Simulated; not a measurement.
**A point defect in PtS: densities and their changes**

Supercell: a = 9.88 Å, b = 9.88 Å, c = 14.09 Å, α = 110.54°, β = 110.54°, γ = 90.00°.

These are results of an electronic-structure code, DFT PBE, scalar-relativistic, plane waves, PAW, not measurements.

Core electrons are frozen (PAW), so the maps are meaningful between the atoms, not at the nuclei.

### 1. The defect

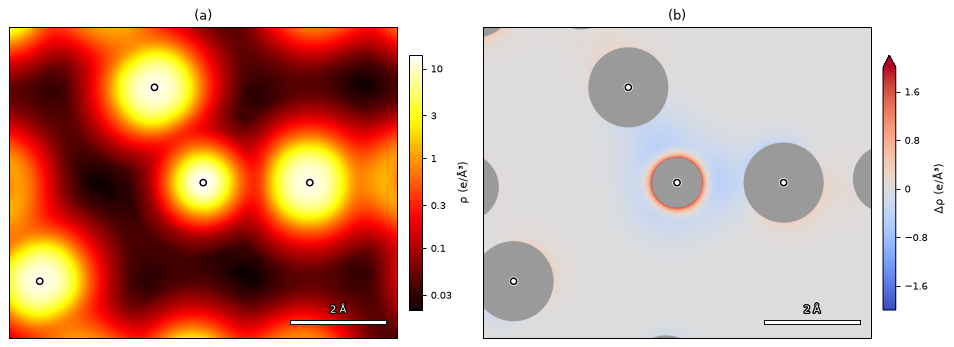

A point defect in PtS, in a 64-site supercell (relaxed): (a) valence pseudo-density and (b) its difference from the perfect crystal, on a plane through the defect site (centre) and two of its neighbours; periodic copies of the defect may show near the edges. Circles mark nuclei; grey discs cover the cores in (b).

Host space group P4_2/mmc; k mesh 1×1×1 (Γ alone, too coarse to place levels well against the band edges), Gaussian smearing of 0.05 eV; spin-polarised. The host cell comes from a database of computed structures, not from a measurement. The defect started at one place with small seeded moments; other sites and spin states weren't tried.

> Which defect is it: interstitial Li, F on a sulfur site or interstitial H?

F on a sulfur site: the site holds an atom whose density differs from that of its host twins. Counted by group (filled d shells left out), the cell holds 1 valence electron more than the perfect one, and no moment. The electron count is odd, yet no moment remains: both spins share partly filled bands (by smearing, or filled at some k-points only), which isn't shown to be the ground state.

### 2. States near the Fermi level

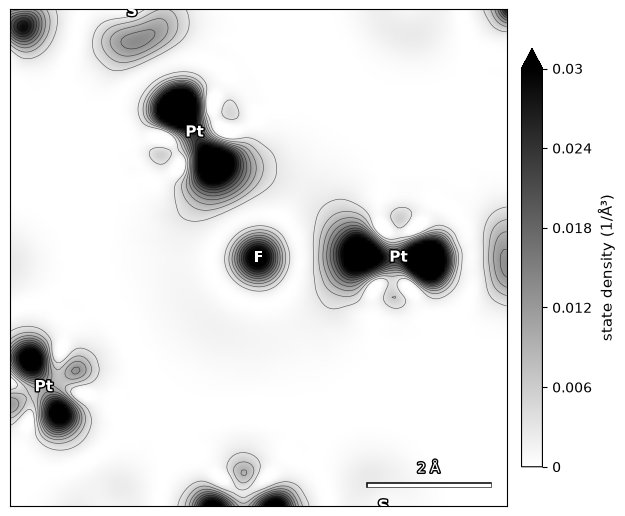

F on a sulfur site in PtS (64-site supercell, relaxed). Density of the Kohn–Sham states between −0.03 and +0.03 eV from the Fermi level, scaled to one electron: a map on a plane through the defect site (centre) and two of its neighbours; periodic copies of the defect may show near the edges.

> Is this a localised defect state, and where does it sit?

The summed density of these states is partly localised: about 30 % of it stands above the even share that like atoms far from the site hold, and about 30 % lies on the five atoms within 2.4 Å of the site, out of 64. The largest shares are on four Pt atoms 2.3 Å from the site (25 % together). Shares are sums over atomic cells sized by the Bader volumes. Semilocal functionals tend to spread such a state over equivalent atoms; it may sit on fewer of them in truth. The cell has no gap at its Fermi level, and in so small a cell a shallow state also piles up near the site, so this doesn't show a bound level. Projected on a minimal set of atomic orbitals, a measure other than the cells, its character is Pt 5d (70 %) and S 3s (20 %). The window holds 2 spin-orbitals, partly filled. The perfect supercell's gap on this k mesh is 0.5 eV (semilocal functionals narrow gaps, and a coarse mesh can miss the band edges).

### 3. Another window

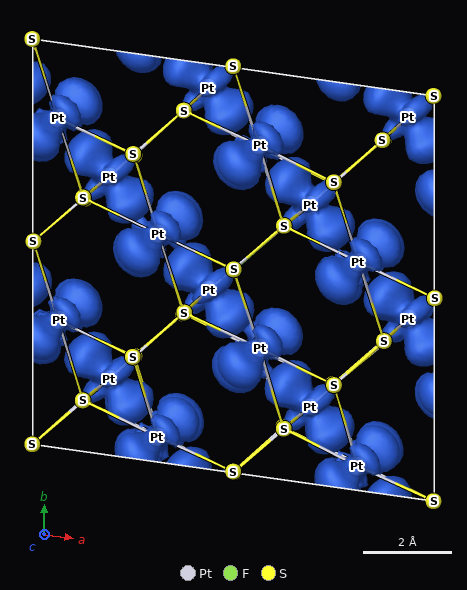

F on a sulfur site in PtS (64-site supercell, relaxed). Density of the Kohn–Sham states between −0.29 and −0.23 eV from the Fermi level, scaled to one electron: blue surface at 0.005 1/Å³, in the supercell (defect at the centre) seen along the c axis.

> Is this a localised defect state, and where does it sit?

The summed density of these states is spread over much of the cell: about 15 % lies on the five atoms within 2.4 Å of the site, out of 64.
- Shares are sums over atomic cells sized by the Bader volumes.
- Projected on a minimal set of atomic orbitals, a measure other than the cells, its character is Pt 5d (75 %), Pt 6s (15 %) and S 3p (10 %).
- The window holds 4 spin-orbitals, filled.
- The perfect supercell's gap on this k mesh is 0.5 eV (semilocal functionals narrow gaps, and a coarse mesh can miss the band edges).
- The defect cell has no gap at its Fermi level, and these states belong to a host band.

### 4. Changing the charge

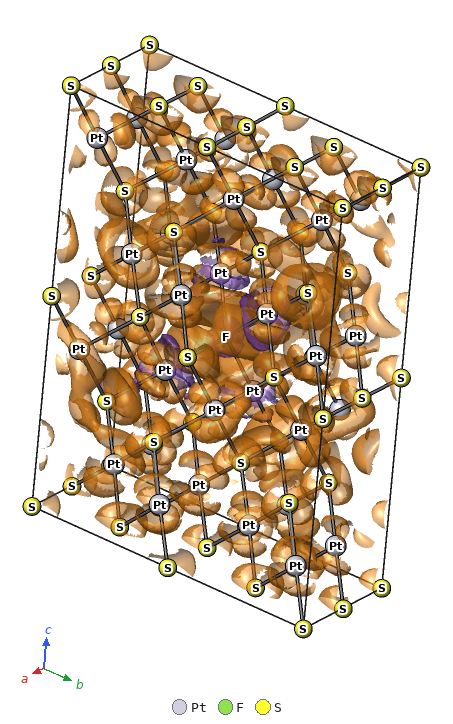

F on a sulfur site in PtS (64-site supercell, charge +1 at the neutral defect's positions). Change of density from the neutral defect, for each electron removed, positive where density is lost: orange surfaces at +0.0015 and purple ones at −0.0015 1/Å³, in the supercell (defect at the centre) seen slightly off an axis (the regions close to the nuclei are left out). Cores are masked to 0.9 Å (Pt), 0.6 Å (F) and 0.7 Å (S).

Host space group P4_2/mmc; k mesh 1×1×1 (Γ alone, too coarse to place levels well against the band edges), Gaussian smearing of 0.05 eV; spin-polarised; the charge is compensated by a uniform background, with no correction for the cell's size. The host cell comes from a database of computed structures, not from a measurement. The defect started at one place with small seeded moments; other sites and spin states weren't tried.

> Where does the charge come from or go?

The map is the change of the whole density, so it holds the host's screening as well as the carrier: under 10 % of it stands above the even share that like atoms far from the site hold, and about 10 % lies on the five atoms within 2.4 Å of the site, out of 64.
- Shares are sums over atomic cells sized by the Bader volumes.
- Neither charge state keeps a moment in this calculation; in the one with an odd electron count both spins share partly filled bands, which isn't shown to be the ground state.
- The neutral cell has no gap at its Fermi level: its highest electrons sit in a partly filled band, so moments needn't be whole; PBE's narrow gaps, its spreading of carriers and the small cell can add to this.

Run times: 6.9 min (neutral defect), 17 s (perfect supercell), 3 min (state densities) and 5.4 min (charged defect), on 8 threads of Intel(R) Xeon(R) Processor @ 2.50GHz (Skylake/Cascade Lake), on a shared host.
